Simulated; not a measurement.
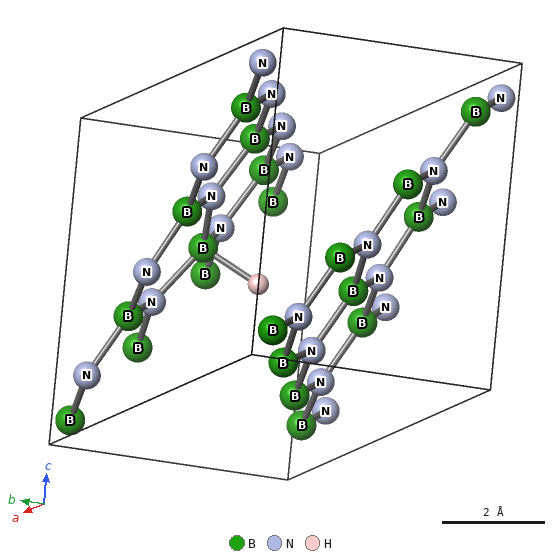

Ball-and-stick drawing of the structure, looking from a general direction. Atoms at the boundary of the supercell (the box) are drawn once for each face, edge or corner they touch. The host is BN, in a cell of 32 sites, and the cell is neutral.

What imperfection does the supercell contain?

An interstitial hydrogen atom. It is bonded to one B at about 1.3 Å.

Results below were computed with an electronic-structure code, DFT PBE+D3(BJ), scalar-relativistic, plane waves, PAW; the settings were a cutoff energy of 420 eV, k-mesh 2×2×2, Gaussian smearing of 0.01 eV, collinear spins.

Is there a net moment in the defective cell?

Yes, a net moment of 1.0 μB per cell in this solution.

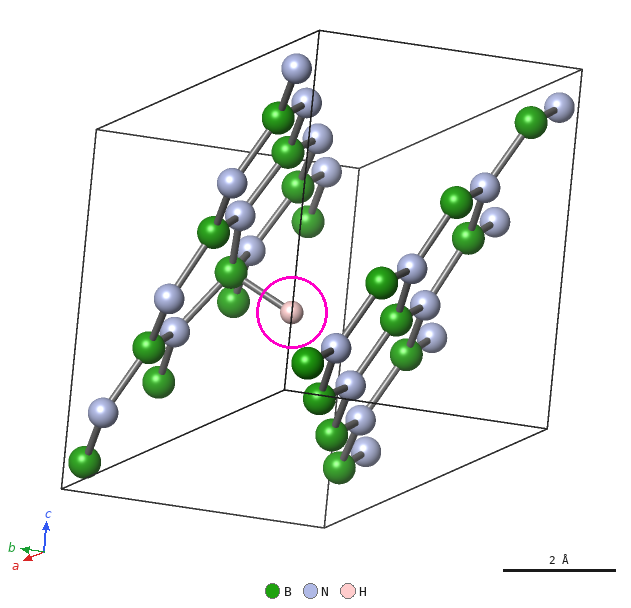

The same cell with a ring at the defect's site.

The atoms were relaxed in the host's cell with the program, DFT PBE+D3(BJ), scalar-relativistic, plane waves, PAW.

The PBE+D3(BJ) relaxation behind this (33 atoms in its input) needed 78 s of wall time on 4 threads of Arm Neoverse V2, with a peak memory of 0.86 GiB. The machine was shared with other jobs. The program was a development build.
